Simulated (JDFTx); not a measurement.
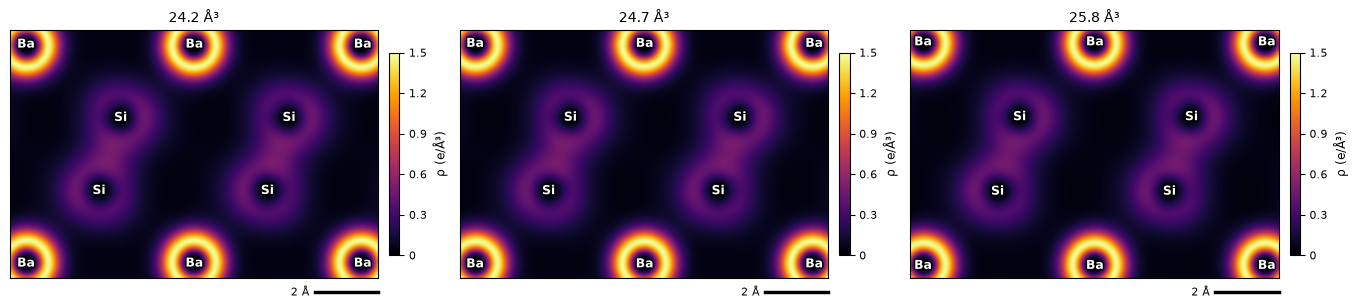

BaSi₂. The valence electron density of cells scaled evenly to different volumes (given per atom above each panel), on the (110) plane of each (indices in the axes of the cell below), at one length scale and on one colour scale.

A structure from a database of computed crystals, not necessarily the ambient phase.

All numbers below come from Kohn-Sham DFT of a periodic cell, PBEsol, PseudoDojo-SR-PBEsol-0.4.1-standard (JDFTx).

In a pseudopotential calculation such maps are meaningful between the atoms, not at the nuclei.

The largest cell:

```
Ba Si
1.0
     4.08893    0.00000    0.00000
    -2.04446    3.54111    0.00000
     0.00000    0.00000    5.44493
Ba Si
1 2
Direct
  0.00000 0.00000 0.00000
  0.33333 0.66667 0.43576
  0.66667 0.33333 0.56424
```

| volume (Å³/atom) | Si–Si contact in the plane (Å) | ρ at its midpoint (e/Å³) | pressure (GPa) | 
| --- | --- | --- | --- |
| 24.22 | 2.396 | 0.490 | 1.3 | 
| 24.73 | 2.413 | 0.479 | 0.1 | 
| 25.25 | 2.430 | ? | ? | 
| 25.76 | 2.446 | 0.458 | −2.1 | 
| 26.28 | 2.462 | 0.449 | −3.1 | 

Question: Estimate the missing row, and compare with the calculation.

Answer: Over the known rows ln ρ falls by 1.33 per Å of Si–Si distance (a least-squares line), which gives 0.468 e/Å³ at 2.430 Å; the calculation gives 0.469 e/Å³. For the pressure, a straight line in volume between the neighbouring rows gives −1.0 GPa; the calculation gives −1.1.

Run times: 5 timed runs behind this (PBEsol equation of state; inputs of 3 atoms) took 59 to 93 s of wall time each (median 87 s), on one thread of Intel Xeon Platinum 8375C (Ice Lake). Launch command: `jdftx -c 1 -i BaSi2.in -o BaSi2.out`. The hosts were shared with other jobs, which can slow a run.
